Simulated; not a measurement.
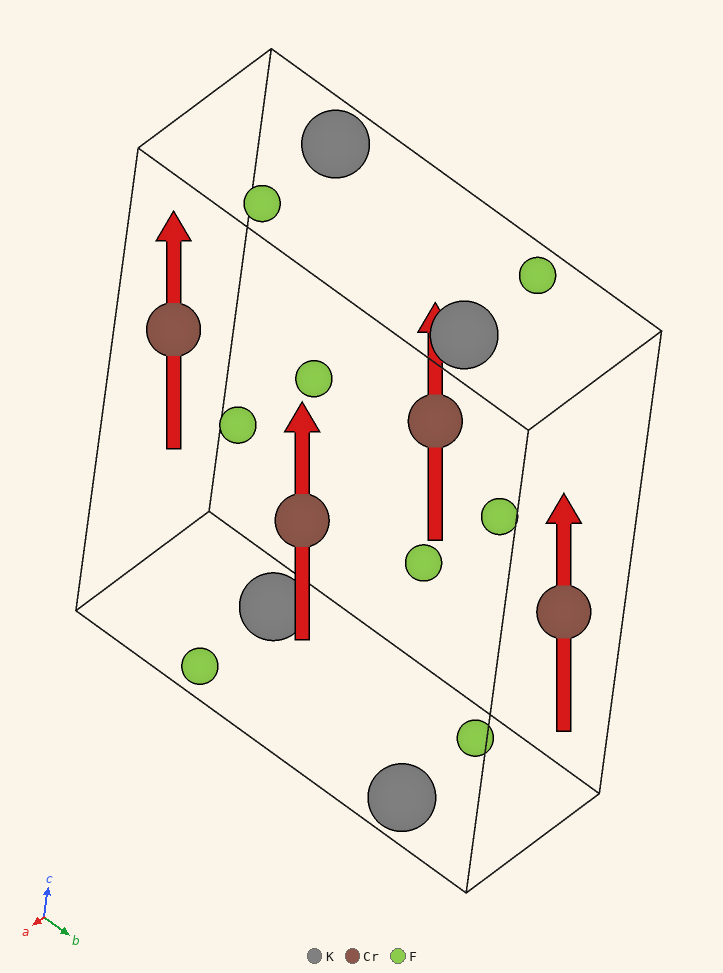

The image is a spheres-only drawing of a crystal, viewed slightly off an axis. The edges of the simulation cell are marked. Arrows are the site magnetic moments above 0.25 μB (those induced on non-metal atoms are left out); longer means larger, and red and blue are up and down (without spin-orbit coupling the axis itself is arbitrary).

This is the lowest state found for KCrF$_{3}$. Computational set-up: DFT, PAW plane waves, r2SCAN, a plane-wave cutoff of 500 eV, k-point mesh 5×5×5, tetrahedron occupations, collinear spins.

### Read the magnetic state from the picture.

Ferromagnetic (within this cell). Site moments: 2 Cr +3.1 μB. The net spin moment of the whole cell is 8.0 μB, including what lies between the atoms and on sites without an arrow.

The model is a structure as deposited in the Crystallography Open Database, scaled to 101.0 % of the listed volume; its atoms and cell weren't optimised. A calculation with the program used it as input.

Time and hardware: the run behind this (10 atoms in its input) took 3.5 min of wall time on 2 threads (processor not recorded). The program was a development build.
